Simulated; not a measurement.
# Zn17GaO18 (cell with a defect): what the fields show

Input

```
crystal:
  lattice:
    - [0.0, 5.5954191282, 5.213936246]
    - [-4.8457751099, -2.7977095641, 5.213936246]
    - [4.8457751098, -2.7977095642, 5.213936246]
  atoms:
    - { symbol: Ga, position: [0.2779906367, 0.61132397, 0.61132397], spin: 0.2 }
    - { symbol: Zn, position: [0.61132397, 0.61132397, 0.2779906367] }
    - { symbol: Zn, position: [0.2779906367, 0.2779906367, 0.9446573034] }
    - { symbol: Zn, position: [0.2779906367, 0.9446573034, 0.2779906367] }
    - { symbol: Zn, position: [0.61132397, 0.2779906367, 0.61132397] }
    - { symbol: Zn, position: [0.9446573034, 0.61132397, 0.9446573034] }
    - { symbol: Zn, position: [0.9446573034, 0.2779906367, 0.2779906367] }
    - { symbol: Zn, position: [0.61132397, 0.9446573034, 0.9446573034] }
    - { symbol: Zn, position: [0.9446573034, 0.9446573034, 0.61132397] }
    - { symbol: Zn, position: [0.2224350811, 0.5557684145, 0.2224350811] }
    - { symbol: Zn, position: [0.5557684145, 0.5557684145, 0.8891017478] }
    - { symbol: Zn, position: [0.2224350811, 0.2224350811, 0.5557684145] }
    - { symbol: Zn, position: [0.2224350811, 0.8891017478, 0.8891017478] }
    - { symbol: Zn, position: [0.5557684145, 0.2224350811, 0.2224350811] }
    - { symbol: Zn, position: [0.8891017478, 0.5557684145, 0.5557684145] }
    - { symbol: Zn, position: [0.8891017478, 0.2224350811, 0.8891017478] }
    - { symbol: Zn, position: [0.5557684145, 0.8891017478, 0.5557684145] }
    - { symbol: Zn, position: [0.8891017478, 0.8891017478, 0.2224350811] }
    - { symbol: O, position: [0.4043349189, 0.7376682522, 0.7376682522], spin: 0.2 }
    - { symbol: O, position: [0.7376682522, 0.7376682522, 0.4043349189] }
    - { symbol: O, position: [0.4043349189, 0.4043349189, 0.0710015855] }
    - { symbol: O, position: [0.4043349189, 0.0710015855, 0.4043349189] }
    - { symbol: O, position: [0.7376682522, 0.4043349189, 0.7376682522] }
    - { symbol: O, position: [0.0710015855, 0.7376682522, 0.0710015855] }
    - { symbol: O, position: [0.0710015855, 0.4043349189, 0.4043349189] }
    - { symbol: O, position: [0.7376682522, 0.0710015855, 0.0710015855] }
    - { symbol: O, position: [0.0710015855, 0.0710015855, 0.7376682522] }
    - { symbol: O, position: [0.3487793633, 0.6821126966, 0.3487793633], spin: 0.2 }
    - { symbol: O, position: [0.6821126966, 0.6821126966, 0.01544603] }
    - { symbol: O, position: [0.3487793633, 0.3487793633, 0.6821126966], spin: 0.2 }
    - { symbol: O, position: [0.3487793633, 0.01544603, 0.01544603] }
    - { symbol: O, position: [0.6821126966, 0.3487793633, 0.3487793633] }
    - { symbol: O, position: [0.01544603, 0.6821126966, 0.6821126966], spin: 0.2 }
    - { symbol: O, position: [0.01544603, 0.3487793633, 0.01544603] }
    - { symbol: O, position: [0.6821126966, 0.01544603, 0.6821126966] }
    - { symbol: O, position: [0.01544603, 0.01544603, 0.3487793633] }
  host:
    lattice:
      - [3.2305167399, 0.0, 0.0]
      - [-1.6152583699, 2.7977095641, 0.0]
      - [0.0, 0.0, 5.213936246]
    atoms:
      - { symbol: Zn, position: [0.6666666667, 0.3333333333, 0.5006385768] }
      - { symbol: Zn, position: [0.3333333333, 0.6666666667, 0.0006385768] }
      - { symbol: O, position: [0.6666666667, 0.3333333333, 0.8796714232] }
      - { symbol: O, position: [0.3333333333, 0.6666666667, 0.3796714232] }
basis:
  ecutwfc: 420
  xc_grid: 2
kpoints:
  mp_grid: { grid: [2, 2, 2], shift: [0.5, 0.5, 0.5] }
hamiltonian:
  xc: pbesol
scf:
  occupations: { method: gaussian, width: 0.02 }
  lower_state_search: "off"
output:
  forces: true
  stress: false
  eigenvalues: true
  populations: true
  charged_corrections:
    defect_position: [0.27799064, 0.61132397, 0.61132397]
    epsilon: [[10.1303, 0.0, 0.0], [0.0, 10.1303, 0.0], [0.0, 0.0, 10.993]]
  write_density: true
  write_potential: true
  elf: true
  volumetric_format: npy
magnetization:
  spin_polarized: true
relax:
  adjacent_minimum: "off"
  f_tol: 0.03
  max_steps: 40
```

Run with:

```sh
dft run input.yaml --threads 8 --pin off --max-ram 16384MiB --backend cpu --events-out ev --progress --plain --runs-dir out
```

The fields are those of the run's last geometry, not of the input's.

Spin-polarised.

These are results of DFT PBEsol, scalar-relativistic, plane waves, PAW, not measurements.

Core electrons are frozen (PAW), and the valence fields are smoothed inside the atomic spheres.

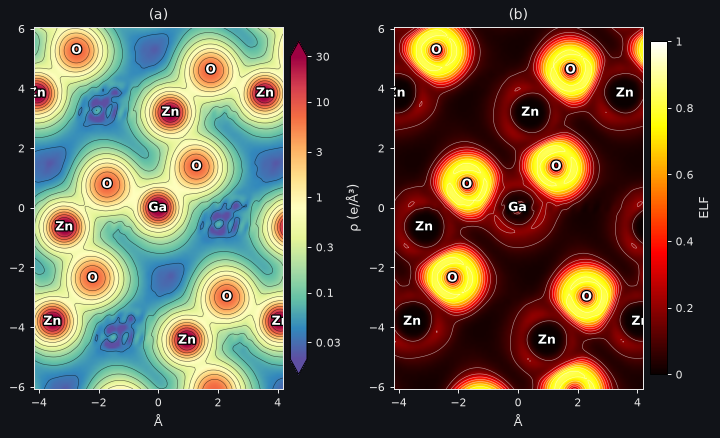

Figure 1. (a) valence pseudo-density; (b) ELF on the (11̄0) plane of the calculation cell.

> Describe what can be read from this map.

The section cuts through Ga, Zn and O sites.
Ga–O (1.88 Å): the density is about 0.77 e/Å³ at the midpoint; the ELF peaks at about 0.80 in the valence shell of O, 0.6 Å from its nucleus, and is about 0.40 at the midpoint.
Zn–O (1.98 Å): ρ at the midpoint is about 0.59 e/Å³; the ELF peaks at about 0.85 in the valence shell of O, 0.6 Å from its nucleus, and is about 0.25 at the midpoint; no localised pair shows between them.
Zn–O (2.03 Å): ρ is about 0.56 e/Å³ halfway; the ELF peaks at about 0.85 in the valence shell of O, 0.6 Å from its nucleus, and is about 0.25 at the midpoint: no shared electron pair shows on this line.
Between the atoms the lowest density in this plane is 0.006 e/Å³.

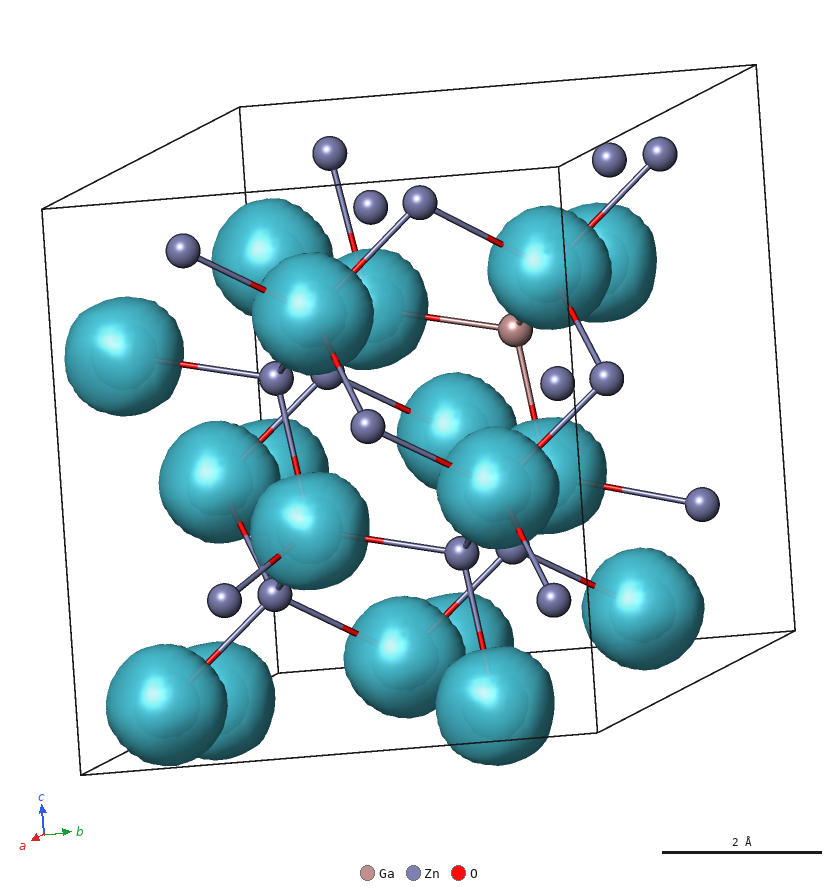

Figure 2. Isosurface of the electron localisation function at 0.75 (cyan), seen slightly off an axis. Core shells and regions of very low density are left out. Sticks mark near contacts.

> Identify the bonds, lone pairs and shells in this picture.

At this value the surface marks out 18 regions wrapped around O (the valence shell of each), counted in one cell of 36 atoms. Regions shared between cells count once. Profiles from the grid: Zn–O (1.96 Å): the ELF peaks at about 0.85 in the valence shell of O, 0.6 Å from its nucleus, and is about 0.25 at the midpoint; no localised pair shows between them.

> Does the calculation give a band gap?

It has no gap at the Fermi level in this calculation.

Time and hardware: the PBEsol relaxation behind this (36 atoms in its input) needed 68 s (wall time) on 8 threads of Arm Neoverse V1, with a peak memory of 2 GiB. The machine was shared with other jobs. The program was a development build.
